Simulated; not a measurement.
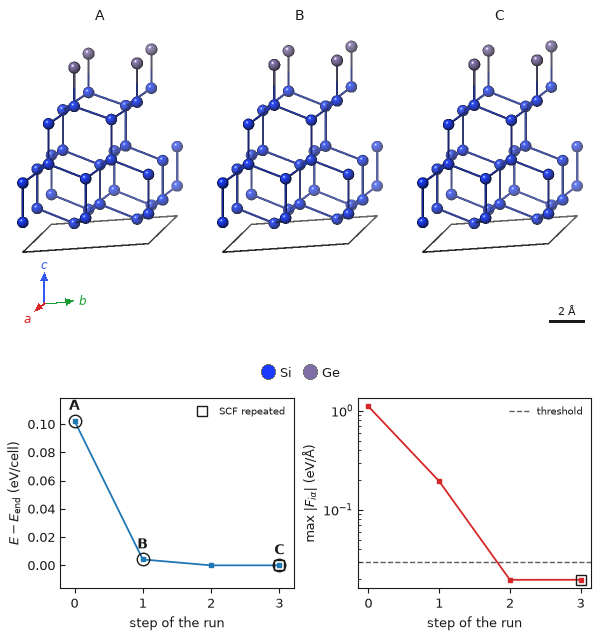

Frames of a constrained relaxation of a slab of composition Si$_{6}$Ge (cut from the Fd-3m phase), marked on the history of the run. The picture is a ball-and-stick view of the 2 × 2 repeat of the cell, outlined in the plane, without the vacuum, seen slightly off an axis.

Case: Ge put at a top Si site. The slab is the (1 1 1) face of Si with Ge on it. 3 atoms are held fixed.

The calculation used an electronic-structure code, DFT PBEsol, scalar-relativistic, plane waves, PAW. Set-up: plane-wave cutoff 420 eV; k-point mesh 9 × 9 × 1; occupations gaussian; smearing width 0.05 eV; collinear spin; dipole correction; atoms relaxed in a fixed cell; force threshold 0.03 eV/Å; at most 70 steps.

Q: Describe the path.

A: The atom that moves furthest is the Ge atom (0.18 Å along the normal (+c)). By element the largest moves are Ge 0.18 Å, Si 0.07 Å. The lattice vectors keep their values. Near-neighbour distances that change, for instance: Ge–Si 2.320 → 2.433 Å, Si–Si 2.412 → 2.371 Å, Si–Si 2.318 → 2.354 Å. Among the angles between lasting bonds that change: Si–Si–Si 106.9° → 109.6°, Si–Si–Ge 106.9° → 109.6°, Si–Si–Si 111.9° → 109.4°. Over 2 accepted moves (3 points after the start) the energy falls by 0.102 eV per cell of the calculation. The largest force component left free by the constraints goes from 1.1 to 0.02 eV/Å. 1 step only repeated the SCF at the same geometry. From step 0 to 1: the Ge atom moves most (0.17 Å), energy −98.2 meV per cell of the calculation. From step 1 to 3: the Ge atom moves most (0.02 Å), energy −4.2 meV per cell of the calculation.

Limits of the set-up: the periodic images lie only 3.8 Å apart, so the values are limited by the cell's size.

Timing: the PBEsol relaxation behind this (7 atoms in its input) took 2.4 min on one thread of Arm Neoverse V2, with a peak memory of 0.59 GiB. The command was `dft run input.yaml --threads 1 --pin off --max-ram 2560MiB --backend cpu --events-out ev --progress --plain --runs-dir out`. The host was shared, and the program was a development build.
